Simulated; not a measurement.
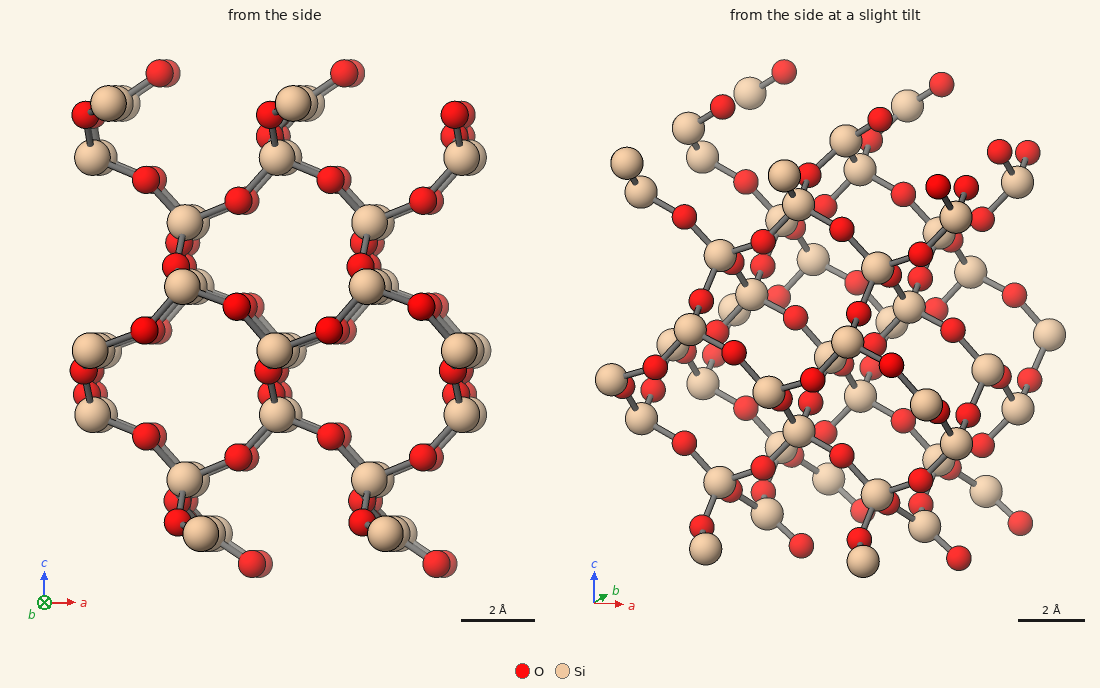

A ball-and-stick picture of a periodic slab, seen from the side and from the side at a slight tilt. The surface normal points up in side views; the vacuum is left out. 2×2 cells are drawn in the plane, with atoms at the edges repeated.

The cell holds 8 Si, 16 O. The slab was cut from bulk SiO2 (I-42d).

### Are the two faces alike, and what ends them?

The top face ends in O, the bottom face in O. The two faces are alike.

### What is its extent along the surface normal?

About 14 Å from the lowest to the highest atom.

### Which lattice plane is parallel to the surface?

(1 1 0).

Run with DFT PBE, scalar-relativistic, plane waves, PAW and these settings: cutoff 420 eV, Brillouin-zone sampling on a 5×5×1 mesh, Gaussian smearing of 0.05 eV, no spin polarisation.

### Where are the valence and conduction edges, measured from the vacuum above the top face?

The valence edge lies 8.17 eV below it (ionisation potential) and the conduction edge 4.42 eV (electron affinity). These are Kohn-Sham band edges, only estimates of the true removal and addition energies, and on cut faces they can belong to dangling-bond states in place of the bulk bands.

The initial geometry was a structure based on an entry of the Crystallography Open Database, from which, or from its relaxed cell, a slab was cut. The atoms were relaxed in a fixed cell with DFT PBE, scalar-relativistic, plane waves, PAW.

Time and hardware: the PBE relaxation behind this (24 atoms in its input) needed 8.6 min (wall time) on 2 threads of Arm Neoverse V2, with a peak memory of 1.4 GiB. Command: `dft run input.yaml --threads 2 --pin off --max-ram 5120MiB --backend cpu --events-out ev --progress --plain --runs-dir out`. The host was shared, and the program was a development build.
